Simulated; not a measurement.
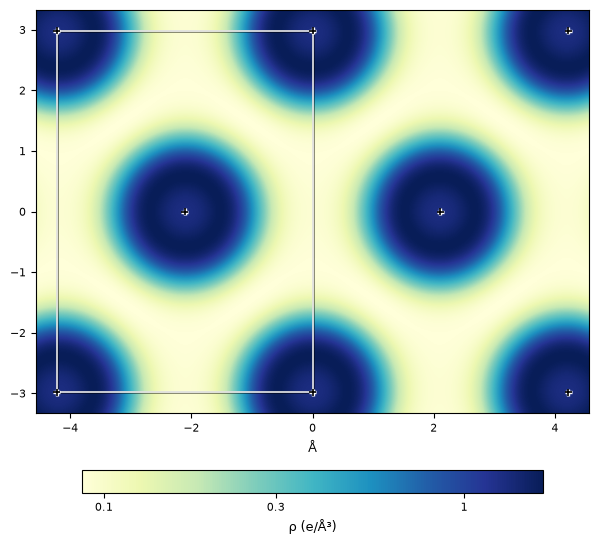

The valence pseudo-density on a plane through atoms (crosses mark nuclei in the plane).

Level of theory: Kohn-Sham DFT of a periodic cell, r2SCAN, built-in PAW.

Candidates:
A. La, a = 4.22 Å, b = 4.22 Å, c = 4.22 Å, α = 90.00°, β = 90.00°, γ = 90.00°. Space group Im-3m; a cell that goes back to a database of computed crystals (as listed there, or changed since), not necessarily the ambient phase.
B. Cu3Pd, a = 3.62 Å, b = 3.62 Å, c = 3.58 Å, α = 90.00°, β = 90.00°, γ = 90.00°. Space group P4/mmm; computed pressure about 10 GPa in this cell.
C. P, a = 3.43 Å, b = 3.43 Å, c = 9.33 Å, α = 90.00°, β = 90.00°, γ = 120.00°. Space group R-3m; a cell that goes back to a database of computed crystals (as listed there, or changed since), not necessarily the ambient phase; computed pressure about 3 GPa in this cell.

Q: Which candidate gave the map?

A: Candidate A: La on the (110) plane of the conventional cell, which holds La. La–La (3.65 Å): the density is about 0.09 e/Å³ at the midpoint.

Run times: 3 timed runs behind this (r2SCAN single point) took 1.9 to 10 s of wall time each, on 2 threads of Arm Neoverse V1. Launch command: `dft run input.yaml --threads 2 --pin off --max-ram 5632MiB --backend cpu --events-out ev --progress --plain --runs-dir out`. The hosts were shared, and the program was a development build.
